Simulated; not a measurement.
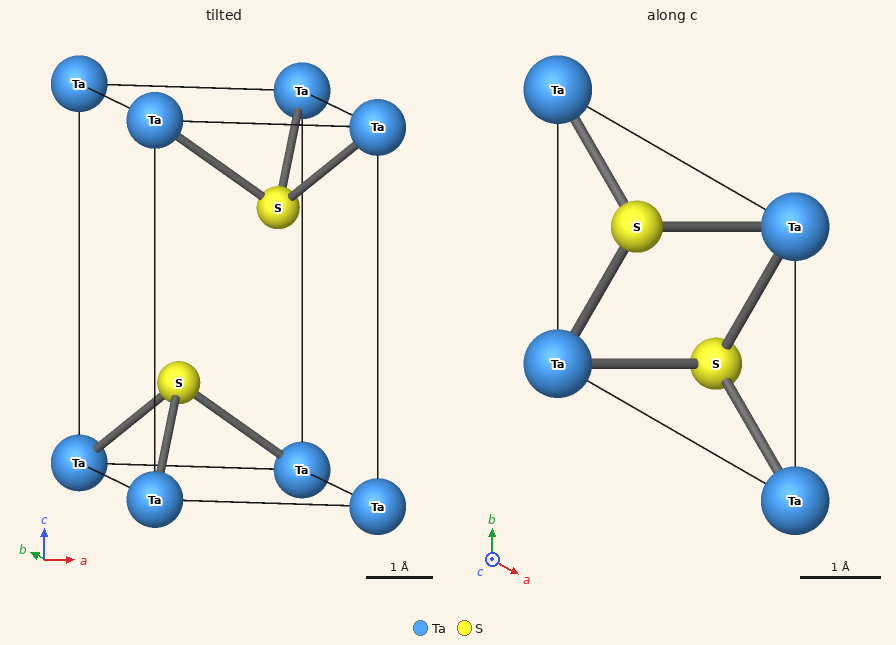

Structure drawing (ball-and-stick), viewed slightly off an axis and along the c axis. The parallelepiped is the conventional unit cell.

Edges and angles: a = 3.451 Å, b = 3.451 Å, c = 5.860 Å, α = 90.00°, β = 90.00°, γ = 120.00°.

Bond cut-offs: S–Ta up to 3.12 Å (cut-off distances).

What ratio of elements does the structure have?

TaS2. The cell holds 1 Ta, 2 S, counting shared atoms by their share.

Determine the space group.

P-3m1 (No. 164), with Ta on 1a and S on 2d.

To which structure type does it belong?

Cadmium iodide (CdI₂, 1T) type.

What lies around S?

Three Ta in a trigonal pyramidal arrangement at about 2.5 Å.

In how many dimensions do the bonds extend?

The bonds build TaS2 layers parallel to (001).

The cell started as a structure as deposited in the Crystallography Open Database. The cell was then strained or its atoms displaced on purpose. It was run through an electronic-structure code as a DFT input.

Timing: the run behind this (3 atoms in its input) took 2 s of wall time on one thread of AMD EPYC 9R45 (Zen 5), with a peak memory of 0.42 GiB. The host was shared, so the time is rough. The program was a development build.
